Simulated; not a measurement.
System: zincblende AlP, space group F-43m, 2 atoms in the primitive cell, in a cell relaxed beforehand; cubic a = 5.470 Å. Here the cell is stretched along z by ±0.5 %, with x and y held, and the atoms are carried along without relaxing. Level of theory: PBEsol, all-electron LAPW, no spin polarisation, no spin-orbit coupling, 8×8×8 k mesh, fixed occupations.

Unstrained, the conduction levels that are followed lie 1.45 eV (X), 2.71 eV (L) and 3.15 eV (Γ) above the valence top at Γ.

How will the band edges respond?

For each 1 % of strain: +54 meV at X [001], +2 meV at X [100]/[010], −37 meV at L and −84 meV at Γ. For the X valleys E[001] − E[100] = Ξu (εzz − εxx), and the splitting is +52 meV for 1 %, so Ξu = 5.2 eV. The threefold valence top splits at 47 meV for each 1 % of strain; under tension the single level lies below the pair. With E(single) − E(pair) = 3b (εzz − εxx), b = −1.58 eV.

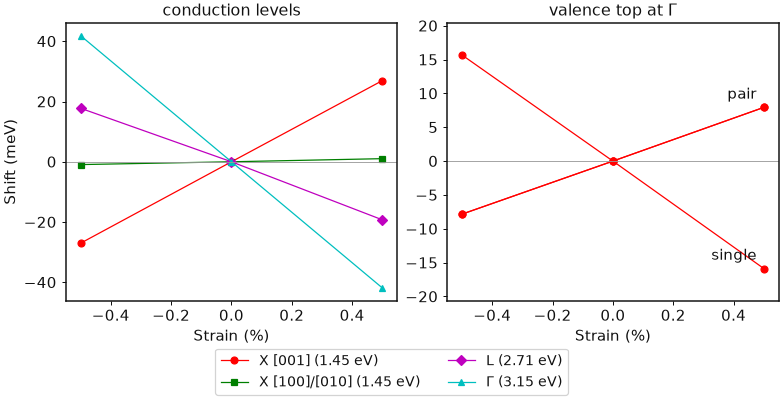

Shifts of the lowest conduction level at the points named, against the centre of the valence top at Γ (unstrained energies in the legend), and the splitting of that top about its centre. Directions are on the cubic axes.

LDA, GGA and most meta-GGA functionals understate gaps. Spin-orbit coupling, left out here, splits this threefold top even without strain.

Cost: 3 timed runs behind this (inputs of 2 atoms) took 3.7 to 7 s of wall time each, on one thread of Intel Xeon 6975P-C (Granite Rapids). Launch command: `dft run input.yaml --threads 1 --pin off --max-ram 3072MiB --backend cpu --events-out ev --progress --plain --runs-dir out`. The hosts were shared, so the times are rough. The program was a development build.
